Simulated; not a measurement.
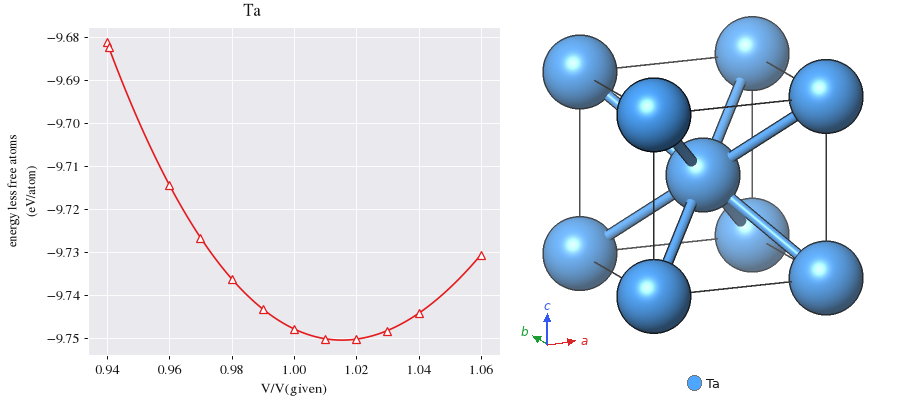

The plot gives the computed energy less free atoms against V/V(given) for Ta, space group Im-3m (No. 229). The conventional cell is drawn beside the plot.

Cell as given: a = 2.860 Å, b = 2.860 Å, c = 2.860 Å, α = 109.47°, β = 109.47°, γ = 109.47°; 1 atom.

How it was computed, with an electronic-structure code: periodic Kohn-Sham DFT of a crystal at fixed atoms, scaled to the stated factor times the given cell, energy less spherical unpolarised free atoms. Level: PBE.

method all-electron LAPW; relativity scalar; k mesh 17×17×17; occupations Fermi–Dirac; smearing width 0.08 eV; basis error target 0.5 (meV/atom); nucleus Gaussian.

V(given) is 18.01 Å³/atom.

### What equilibrium volume and bulk modulus follow from the curve?

A third-order Birch–Murnaghan fit gives V0 = 18.29 Å³/atom, B0 = 194 GPa and B′ = 3.9.

Keep in mind: no spin-orbit coupling on heavy atoms.

Timing: 12 timed runs behind this took 17 to 28 s of wall time each (median 21 s), on one thread of Intel Xeon Platinum 8375C (Ice Lake). The hosts were shared with other jobs. The program was a development build.
